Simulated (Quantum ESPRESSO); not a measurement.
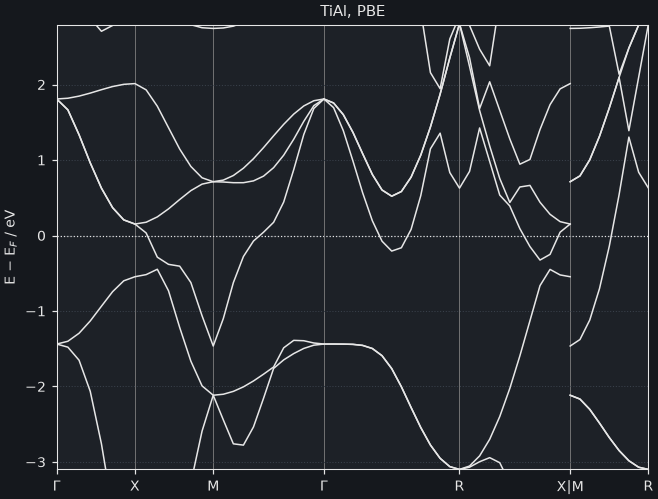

Band structure. Energies are counted from the Fermi level.

The material is CsCl-type TiAl, space group Pm-3m, 2 atoms in the cell; cubic a = 3.179 Å.

Level of theory: PBE with D3(BJ) dispersion, PseudoDojo 0.4 SR PBE stringent, no spin polarisation, no spin-orbit coupling, 8×8×8 k mesh, 1143 eV cutoff, Fermi-Dirac smearing of 0.1 eV; code Quantum ESPRESSO.

**Is there a gap at the Fermi level?**

A metal: 1 band crosses the Fermi level along this path.

**Which levels at M lie nearest to the Fermi level?**

At M the nearest levels lie 1.46 eV below and 0.71 eV above the Fermi level.

The cell is at −3 GPa in this functional. The usual form of TiAl is tetragonal (L1₀). Bands are joined in order of energy, so crossings between the computed points show as kinks or gaps.

Cost: the PBE+D3(BJ) band structure behind this (2 atoms in its input) took 30 s of wall time on one thread of Arm Neoverse V2. The host was shared, so the time is rough. Quantum ESPRESSO was version 7.5.
